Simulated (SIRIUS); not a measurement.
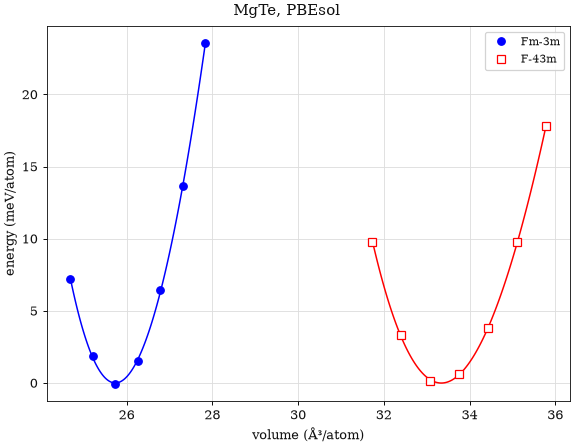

The picture above shows the energy against volume, with one curve for each structure, for MgTe. Each energy curve has its own zero, so the curves don't rank the structures.

Calculation (SIRIUS 7.12.0): all-electron LAPW DFT, no spin polarisation; energies at scaled volumes of the given cell, shape and fractions fixed, counted from the fit's minimum, third-order Birch-Murnaghan fit. Level: PBEsol.

```csv
setting,value
occupations,Fermi–Dirac
smearing width,0.05 eV
potentials,all electron FP LAPW
```

Settings that differ: Fm-3m: k mesh 8×8×8; F-43m: k mesh 7×7×7.

Tabulate the plotted points.

Fm-3m:
| volume (Å³/atom) | energy (meV/atom) |
| --- | --- |
| 24.69 | 7.23 |
| 25.21 | 1.87 |
| 25.74 | −0.07 |
| 26.26 | 1.53 |
| 26.79 | 6.42 |
| 27.31 | 13.68 |
| 27.84 | 23.54 |

F-43m:
| volume (Å³/atom) | energy (meV/atom) |
| --- | --- |
| 31.74 | 9.78 |
| 32.41 | 3.29 |
| 33.09 | 0.11 |
| 33.76 | 0.61 |
| 34.44 | 3.83 |
| 35.11 | 9.77 |
| 35.79 | 17.79 |

Of two timed runs behind this (PBEsol equation of state; inputs of 2 atoms), the shorter took 5.1 min of wall time and the longer 6.4 min, on one thread of Arm Neoverse V1 or Arm Neoverse V2. The hosts were shared, so the times are rough.
